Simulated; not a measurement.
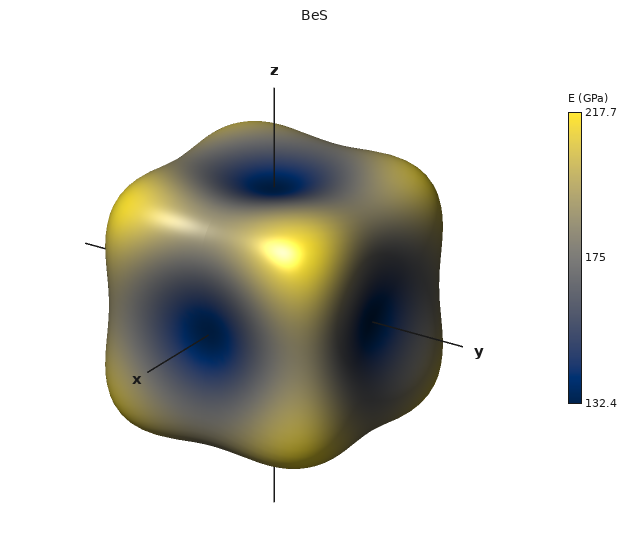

Calculation: plane-wave DFT, no spin polarisation; elastic constants in Voigt order on the axes of the given cell. Level: exchange-only PBE.

k mesh 7×7×7; occupations fixed; potentials SPMS NC; wave cutoff 707.5 eV; density cutoff 2830 eV; program settings xc grid level 2, xc grid task forces.

Starting cell:
```xyz
2
Lattice="0.0000 2.4250 2.4250 2.4250 0.0000 2.4250 2.4250 2.4250 0.0000" Properties=species:S:1:pos:R:3 pbc="T T T"
S     1.2125    1.2125    1.2125
Be    0.0000    0.0000    0.0000
```

Caption: Young's modulus as a surface whose radius and colour give its value in each direction for BeS, space group F-43m (No. 216).

Over all directions E runs from 132 to 218 GPa, a ratio of 1.64. E is 132 GPa along x, y and z alike, and 218 GPa along the body diagonal x + y + z. The Hill averages are K = 116 GPa and G = 72 GPa; K/G = 1.62.

Keep in mind: cell stressed by over 3 GPa; the functional was run on potentials made for another functional.

The run behind this (2 atoms in its input) took 15 s of wall time on 2 threads of Arm Neoverse V1, with a peak memory of 0.32 GiB. Launch command: `dft run input.yaml --threads 2 --pin off --max-ram 5120MiB --backend cpu --events-out ev --progress --plain --runs-dir out`. The host was shared, and the program was a development build.
